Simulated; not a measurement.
## Electronic structure of Al2Ru in real space

```cif
data_structure
_symmetry_space_group_name_H-M 'P 1'
_symmetry_Int_Tables_number 1
_cell_length_a 4.1849
_cell_length_b 4.1849
_cell_length_c 2.7588
_cell_angle_alpha 90.000
_cell_angle_beta 90.000
_cell_angle_gamma 120.000
_cell_volume 41.84
loop_
_atom_site_label
_atom_site_type_symbol
_atom_site_fract_x
_atom_site_fract_y
_atom_site_fract_z
_atom_site_occupancy
Ru1 Ru 0.00000 0.00000 0.00000 1
Al1 Al 0.33333 0.66667 0.50000 1
Al2 Al 0.66667 0.33333 0.50000 1
```

Space group P6/mmm; computed without spin polarisation.

The calculation used an electronic-structure code, DFT PBEsol, scalar-relativistic, plane waves, PAW.

In a PAW calculation such maps are meaningful between the atoms, not at the nuclei.

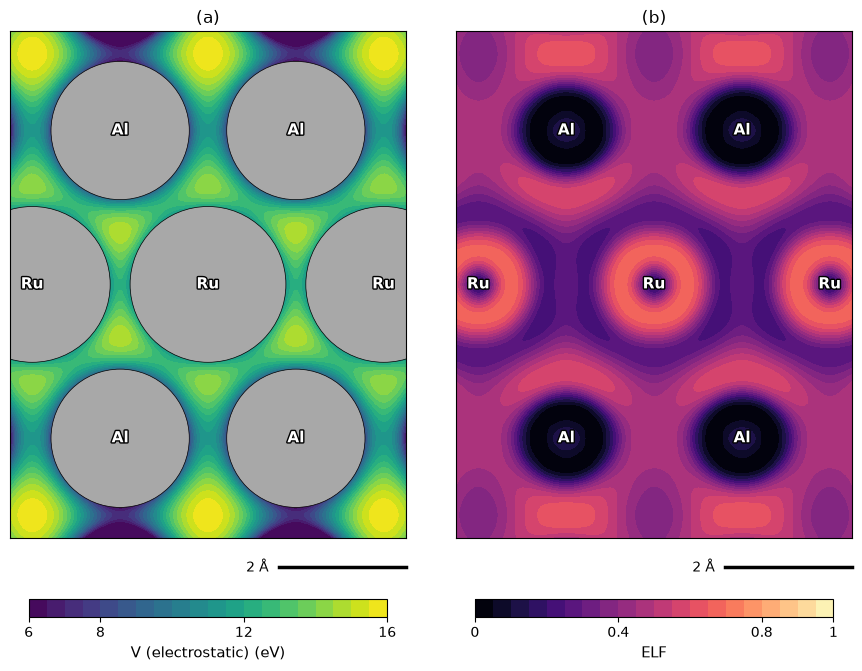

Figure 1. (a) electrostatic potential energy of an electron; (b) ELF on the (110) plane of the conventional cell. Grey discs cover the atomic cores in the potential map.

> Describe what can be read from this map.

The section cuts through Ru and Al sites. Ru–Ru (2.76 Å): the ELF is about 0.30 at the midpoint (no localised pair shows between them). Al–Ru (2.78 Å): the ELF is about 0.40 at the midpoint; no localised pair shows between them. The features right at Ru lie inside the PAW spheres, where the map follows smoothed inner orbitals and isn't to be read closely. Outside the cores the potential energy rises away from the atoms and is highest about 1.8 Å from the nearest atoms; its zero is arbitrary.

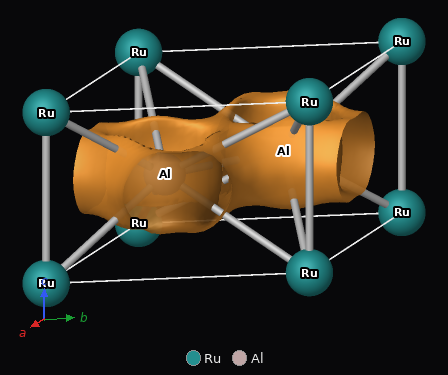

Figure 2. Isosurface of the electron localisation function at 0.55 (orange), seen slightly off an axis. Core shells and regions of very low density are left out. Sticks mark near contacts.

> Describe the localisation domains.

At this value the surface marks out sheets that run through the cell in two directions, counted in one cell of 3 atoms. Any copies at cell faces, edges or corners count once. Along the contacts the grid gives the following. Al–Al (2.42 Å): the ELF peaks at about 0.65 between the atoms.

> Does the calculation make it a metal, or give it a gap?

It has no gap at the Fermi level in this calculation.

Cost: the PBEsol cell relaxation behind this (3 atoms in its input) needed 25 s (wall time) on one thread of Arm Neoverse V2, with a peak memory of 0.37 GiB. The command was `dft run input.yaml --threads 1 --pin off --max-ram 2560MiB --backend cpu --events-out ev --progress --plain --runs-dir out`. The host was shared, and the program was a development build.
